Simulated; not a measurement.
**Geometry relaxation of Al5P4 (part 2 of 2)**

The same run, continued: Al5P4 (slab, 9 atoms in the cell); DFT PBEsol, scalar-relativistic, plane waves, PAW, no spin polarisation; cutoff 420 eV, 7×7×1 k-mesh, Gaussian smearing of 0.05 eV. The structure derives from an entry of the Crystallography Open Database. It belongs to a series of runs on one base structure; here: (1 0 0) slab, atoms relaxed.

Geometry of the input (Å; fractional positions):
```
3.8681  0.0000  0.0000
0.0000  3.8681  0.0000
0.0000  0.0000  25.9407
Al 0.5000  0.5000  0.2891
P  0.5000  0.0000  0.3418
Al 0.0000  0.0000  0.3946
P  0.0000  0.5000  0.4473
Al 0.5000  0.5000  0.5000
P  0.5000  0.0000  0.5527
Al 0.0000  0.0000  0.6054
P  0.0000  0.5000  0.6582
Al 0.5000  0.5000  0.7109
```

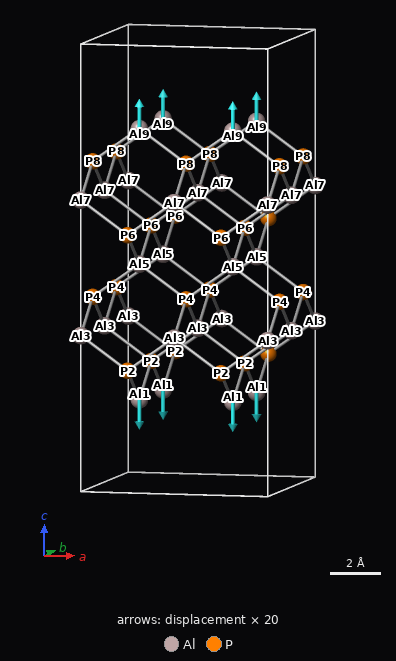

*The starting structure with the displacements as teal arrows, magnified 20 times (ball-and-stick view of the 2 × 2 repeat of the cell, with the vacuum cut short, seen slightly off an axis).*

The energy falls by 17.0 meV per cell of the calculation in 3 geometry steps. The largest force component goes from 0.27 to 0.0019 eV/Å. The largest moves, 0.061 Å, are those of Al1 and Al9. Largest moves by element: Al 0.061 Å, P 0.003 Å. The cell stays as it was. Among the contacts that change: Al1–P2 2.369 → 2.402 Å. Among the angles that change: Al9–P8–Al9 109.5° → 107.2°, P8–Al9–P8 109.5° → 107.2°. (Atoms are counted from 1 in the order of the input.)

```
WARN: The output density's exchange-correlation potential varies sharply where the density is thin. Do not read a vacuum level from v_tot or v_xc, or from such a field of the output density. On a cell that repeats whose density bears no net charge and no dipole along the vacuum's axis use v_es (v_loc + v_h of the components); under efield.dipole_correction with no amplitude use v_es + v_field, which holds any external_charges[].barrier, or the levels of the report's work_function block, which leave it out; under a non-zero efield.amplitude the vacuum is tilted and has no level; on a cell that repeats and bears such a dipole with no correction it is tilted too, and efield.dipole_correction with no amplitude gives each side of its ramp a level where efield: is served; in a cell that repeats whose density bears a net charge (total_charge, or a fill off its count) it is curved and has none; of a slab under crystal.periodic whose density bears no net charge use v_es, which has a level on each side, short of where the two are joined; of another it falls or rises all the way out and has none; of a slab beside external_charges read slab_vacuum_level instead, which it has where they leave it neutral. The grid or the basis barely resolves most such structure, and the values can differ between equally converged runs; as a rule a tighter scf.convergence.dr2_threshold does not remove it. Where the density itself ripples (under the LDA too) a higher basis.ecutwfc lessens it. The files hold the spikes' plane waves up to the density's cutoff. Files: v_tot_of_output_density and the like, and their columns of v_z.tsv (output.write_potential); v_xc_of_output_density and the like, and their columns of v_comp_z.tsv (output.write_potential_components). Measured: with its Gaussian average of σ = 0.25 Å subtracted twice, the exchange-correlation potential is over 0.1 eV at 124 of the grid points where the equally averaged density (valence and model cores) is under 1e-3 e/Å³, and 0.155 eV at the most among them, at an averaged density of 4.8e-8 e/Å³. The input density's (outcome.potential() and, of a run that writes arrays, v_tot and v_xc) is over 0.1 eV, so measured, at 18 points of its own thin density, 0.113 eV at the most. See output.write_potential in the manual, Limitations
SCF converged after 6 iterations
Free energy (F): -5583.452477 eV
Harris-Foulkes:  -5583.452477 eV  (|F-HF|=1.91e-9)
Internal energy: -5583.446348 eV  (E = F + TS)
E sigma→0 (E₀):  -5583.449413 eV
Entropy (-TS):   -0.006130 eV (-0.681 meV/atom)
Fermi energy:    0.198916 eV
Dipole field:    D = 0.000002 V/Å  (p = 0.000005 e·Å, saw-weighted, corrected)
Work function:   Φ+ = 4.9967 eV   Φ− = 4.9968 eV
Levels:          The Fermi level and band energies are counted from a zero that moves with the ramp; work functions are not
--- Per-component energies (eV) ---
  E_band       = -166.007000
  E_kinetic    = 388.297263
  E_local      = -9488.027986  (includes V_loc(G=0)·N_el)
  E_nonlocal   = 190.504219
  E_hartree    = 4586.482369
  E_xc         = -435.238033
  E_vxc        = -380.898545  (∫ρ·V_xc dr)
  E_paw        = -4490.376044  (= ΣΔE_a)
  E_vpaw       = -48.860960  (= ΣTr[D̂ρ^β])
  E_aug_tail   = 0.000000  (compensation charges beyond the density's cutoff)
  E_efield     = 0.000000  (sawtooth field / dipole correction)
  E_vefield    = -0.000000  (∫n·V_field dr)
  E_ewald      = 3664.631784
  E_core_change = 0.280079  (= ΣΔE_core)
  E_smearing   = -0.006130  (= −TS)
  E_closure    = -0.000000  (closes the sum)
  Σ components = -5583.452477   (vs F -5583.452477, Δ=0.00e0)
--- Forces (eV/Å), atoms counted from 1 ---
  atom   1  Al     0.00000000     0.00000000    -0.00061113
  atom   2  P      0.00000000     0.00000000     0.00185630
  atom   3  Al     0.00000000     0.00000000    -0.00070436
  atom   4  P      0.00000000     0.00000000    -0.00143045
  atom   5  Al     0.00000000     0.00000000    -0.00001392
  atom   6  P      0.00000000     0.00000000     0.00139510
  atom   7  Al     0.00000000     0.00000000     0.00070945
  atom   8  P      0.00000000     0.00000000    -0.00182785
  atom   9  Al     0.00000000     0.00000000     0.00062747
  max |Σ_I F_I| component: 6.03e-7 eV/Å
--- Band table (eV; the first three rows and the last of 16) ---
  k-point 0: bands = ["-11.9516", "-11.4856", "-10.8148", "-10.1173", "-5.7505", "-5.0013", "-3.7262", "-2.5795", "-2.5795", "-2.1857", "-2.1382", "-2.1382", "-1.5187", "-1.5187", "-0.9125", "-0.9125", "-0.3371", "0.1185", "1.1205", "1.6488", "2.0862", "2.1938", "2.7425", "3.0181", "3.3171", "3.4711", "3.8941"]
  k-point 1: bands = ["-11.8058", "-11.3551", "-10.7154", "-10.0699", "-5.6540", "-5.0410", "-4.1037", "-3.1916", "-3.0478", "-2.4606", "-2.4190", "-2.0385", "-2.0125", "-1.4564", "-1.3664", "-0.9094", "-0.0369", "0.0309", "1.5238", "2.0970", "2.6340", "2.9459", "3.0553", "3.2747", "3.5615", "3.8005", "3.9930"]
  k-point 2: bands = ["-11.3924", "-11.0009", "-10.4830", "-10.0296", "-5.6192", "-5.4145", "-4.8955", "-4.3083", "-3.6725", "-3.3895", "-2.2369", "-2.1282", "-1.7755", "-1.6427", "-1.3245", "-0.9655", "-0.1898", "0.1181", "1.6762", "2.1091", "2.6964", "2.8309", "3.1551", "3.7942", "4.1743", "4.2018", "4.5604"]
  k-point 15: bands = ["-9.9336", "-9.8292", "-9.7523", "-9.7483", "-5.7753", "-5.5979", "-5.5845", "-4.8277", "-4.7752", "-3.7344", "-3.6273", "-3.0587", "-3.0018", "-2.8780", "-2.8771", "-2.6773", "0.0390", "0.2186", "0.5126", "0.5560", "1.8309", "1.9339", "2.4329", "2.9145", "3.5620", "3.9308", "3.9849"]
--- Relaxed structure (4 steps of the walk, 4 accepted, 0 SCFs on fresh bases) ---
  F+E_penalty+E_count = -5583.45247742 eV   max|allowed force component| = 1.856e-3 eV/Å
  atoms:
    - { symbol: Al, position: [0.5, 0.5, 0.28677722310932247] }
    - { symbol: P, position: [0.5, 0.0, 0.34170636037196306] }
    - { symbol: Al, position: [0.0, 0.0, 0.39480116834692636] }
    - { symbol: P, position: [0.0, 0.5, 0.44728417555572575] }
    - { symbol: Al, position: [0.5, 0.5, 0.5000001650630271] }
    - { symbol: P, position: [0.5, 0.0, 0.5527161169521057] }
    - { symbol: Al, position: [0.0, 0.0, 0.605198867751895] }
    - { symbol: P, position: [0.0, 0.5, 0.6582934467470178] }
    - { symbol: Al, position: [0.5, 0.5, 0.713222476102017] }
```

Trajectory as extended XYZ (Å, eV, eV/Å), 4 frames, from step=1 to step=4:
```
9
Lattice="3.8681 0.0000 0.0000 0.0000 3.8681 0.0000 0.0000 0.0000 25.9407" Properties=species:S:1:pos:R:3:forces:R:3 step=1 energy=-5583.43547
Al    1.9341    1.9341    7.5000    0.0000   0.0000  -0.2747
P     1.9341    0.0000    8.8676    0.0000   0.0000   0.1861
Al    0.0000    0.0000   10.2352    0.0000   0.0000   0.1180
P     0.0000    1.9341   11.6028    0.0000   0.0000  -0.0310
Al    1.9341    1.9341   12.9703    0.0000   0.0000   0.0000
P     1.9341    0.0000   14.3379    0.0000   0.0000   0.0310
Al    0.0000    0.0000   15.7055    0.0000   0.0000  -0.1180
P     0.0000    1.9341   17.0731    0.0000   0.0000  -0.1863
Al    1.9341    1.9341   18.4407    0.0000   0.0000   0.2747
9
Lattice="3.8681 0.0000 0.0000 0.0000 3.8681 0.0000 0.0000 0.0000 25.9407" Properties=species:S:1:pos:R:3:forces:R:3 step=2 energy=-5583.44957
Al    1.9341    1.9341    7.4609    0.0000   0.0000  -0.1173
P     1.9341    0.0000    8.8617    0.0000   0.0000   0.1119
Al    0.0000    0.0000   10.2396    0.0000   0.0000   0.0162
P     0.0000    1.9341   11.6031    0.0000   0.0000  -0.0136
Al    1.9341    1.9341   12.9703    0.0000   0.0000   0.0000
P     1.9341    0.0000   14.3376    0.0000   0.0000   0.0136
Al    0.0000    0.0000   15.7011    0.0000   0.0000  -0.0163
P     0.0000    1.9341   17.0790    0.0000   0.0000  -0.1118
Al    1.9341    1.9341   18.4798    0.0000   0.0000   0.1173
9
Lattice="3.8681 0.0000 0.0000 0.0000 3.8681 0.0000 0.0000 0.0000 25.9407" Properties=species:S:1:pos:R:3:forces:R:3 step=3 energy=-5583.45243
Al    1.9341    1.9341    7.4379    0.0000   0.0000   0.0132
P     1.9341    0.0000    8.8657    0.0000   0.0000  -0.0218
Al    0.0000    0.0000   10.2414    0.0000   0.0000   0.0063
P     0.0000    1.9341   11.6024    0.0000   0.0000   0.0047
Al    1.9341    1.9341   12.9703    0.0000   0.0000   0.0000
P     1.9341    0.0000   14.3383    0.0000   0.0000  -0.0046
Al    0.0000    0.0000   15.6993    0.0000   0.0000  -0.0063
P     0.0000    1.9341   17.0750    0.0000   0.0000   0.0217
Al    1.9341    1.9341   18.5028    0.0000   0.0000  -0.0132
9
Lattice="3.8681 0.0000 0.0000 0.0000 3.8681 0.0000 0.0000 0.0000 25.9407" Properties=species:S:1:pos:R:3:forces:R:3 step=4 energy=-5583.45248
Al    1.9341    1.9341    7.4392    0.0000   0.0000  -0.0006
P     1.9341    0.0000    8.8641    0.0000   0.0000   0.0019
Al    0.0000    0.0000   10.2414    0.0000   0.0000  -0.0007
P     0.0000    1.9341   11.6029    0.0000   0.0000  -0.0014
Al    1.9341    1.9341   12.9703    0.0000   0.0000   0.0000
P     1.9341    0.0000   14.3378    0.0000   0.0000   0.0014
Al    0.0000    0.0000   15.6993    0.0000   0.0000   0.0007
P     0.0000    1.9341   17.0766    0.0000   0.0000  -0.0018
Al    1.9341    1.9341   18.5015    0.0000   0.0000   0.0006
```

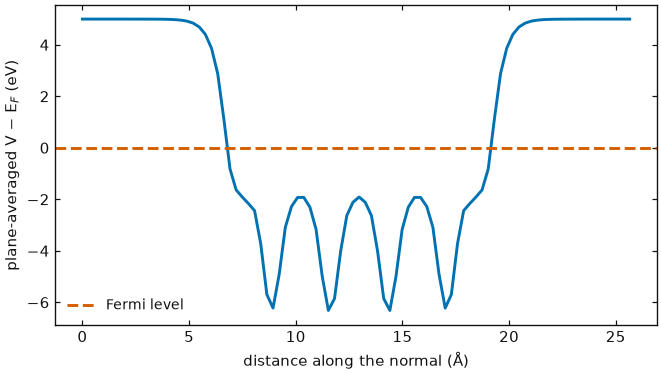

*Plane average of the electrostatic potential energy of an electron across the cell, from the Fermi level.*

The vacuum level lies 5.00 eV above the Fermi level.

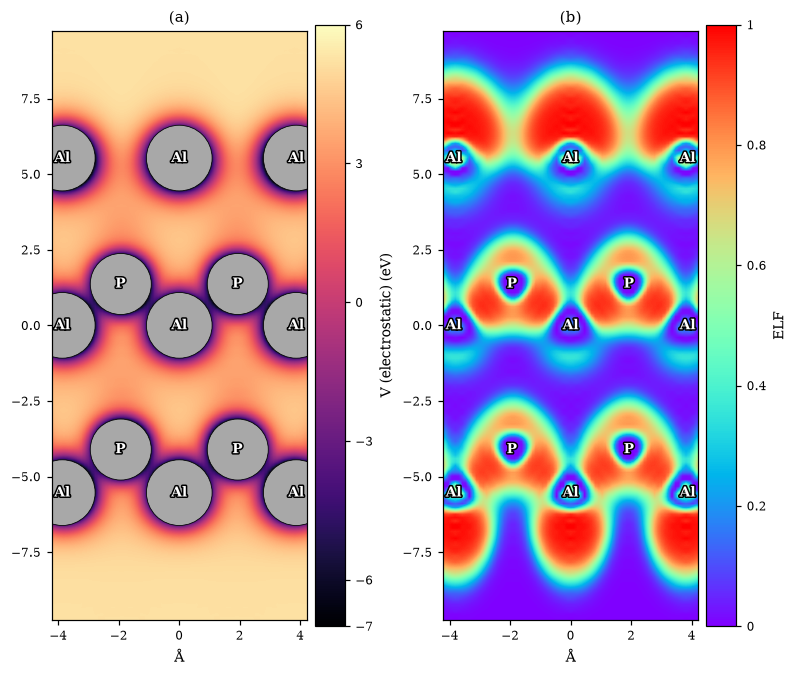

*(a) electrostatic potential energy of an electron; (b) ELF on the (100) plane of the calculation cell, a cut from vacuum to vacuum. Grey discs, where drawn, cover atomic cores.*

Atoms in the plane: Al and P. Al–P (2.37 Å): the ELF peaks at about 0.95 between the atoms, which marks localised, shared-pair bonding. The fields are those of the smooth PAW valence density.

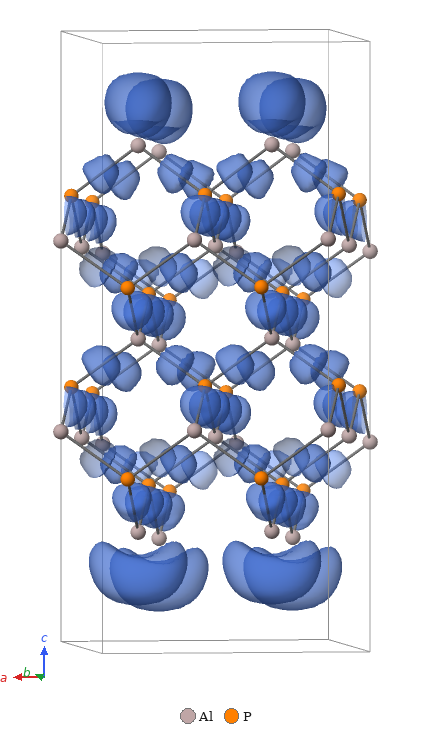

*Isosurface of the electron localisation function at 0.85 (blue), seen at an oblique angle. Core shells and regions of very low density are left out. Sticks mark near contacts.*

Counts are for one cell; the picture repeats the cell along the surface. 

Key numbers:

```json
{"quantity": "outcome", "value": "converged"}
{"quantity": "electrons treated", "value": "35"}
{"quantity": "free energy", "value": "−5583.4525 eV"}
{"quantity": "work function, top face", "value": "5.00 eV"}
{"quantity": "work function, bottom face", "value": "5.00 eV"}
{"quantity": "Fermi energy", "value": "0.199 eV"}
{"quantity": "gap on the k-point mesh", "value": "none (metallic)"}
{"quantity": "final volume", "value": "388.13 Å³"}
{"quantity": "work function (upper face)", "value": "5.00 eV"}
{"quantity": "largest force (length of the vector) at the end", "value": "0.002 eV/Å"}
{"quantity": "hardware", "value": "1 thread of Arm Neoverse V2, 128 GiB of memory available, shared host"}
{"quantity": "wall time", "value": "83 s"}
{"quantity": "peak memory", "value": "0.52 GiB"}
```

Warnings of the run: the exchange-correlation potential is rough where the density is thin.
